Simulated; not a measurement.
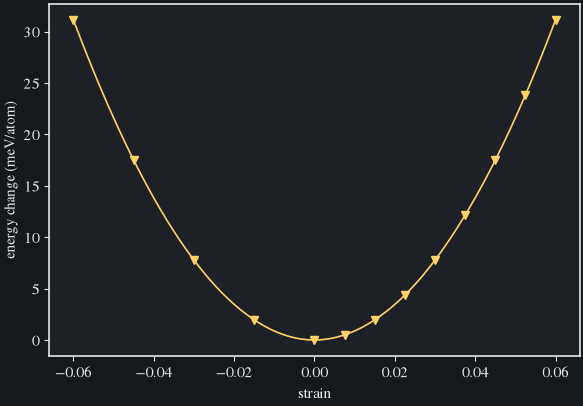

The picture above shows the energy change against strain.

How it was computed, with an electronic-structure code: homogeneous strain of a crystal along one Voigt pattern with engineering shear, fractional coordinates fixed, by plane-wave density functional theory with PAW datasets, free energies less that of the undisturbed cell, pressure positive in compression; scalar-relativistic. Level: PBE, no spin polarisation.

### For which of these solids was it computed?
A. ZnS, P6_3mc (No. 186), 20.2 Å³/atom, strain pattern [1, 1, 0, 0, 0, 0]
B. ScAl₃, Pm-3m (No. 221), 17.3 Å³/atom, strain pattern [1, -1, 0, 0, 0, 0]
C. SiC, F-43m (No. 216), 10.5 Å³/atom, strain pattern [0, 0, 0, 0, 1, 0]

C, SiC: energy change from 0.00 meV/atom to 31.13 meV/atom. The others give: ZnS, energy change from 0.00 meV/atom to 9.63 meV/atom; ScAl₃, energy change from 0.00 meV/atom to 24.03 meV/atom.

Run times: 27 of the runs behind this (PBE single point; inputs of 2 to 4 atoms) needed 0.98 to 21 s of wall time each (median 8.1 s), on one thread of Arm Neoverse V2. The hosts were shared, so the times are rough. The program was a development build.
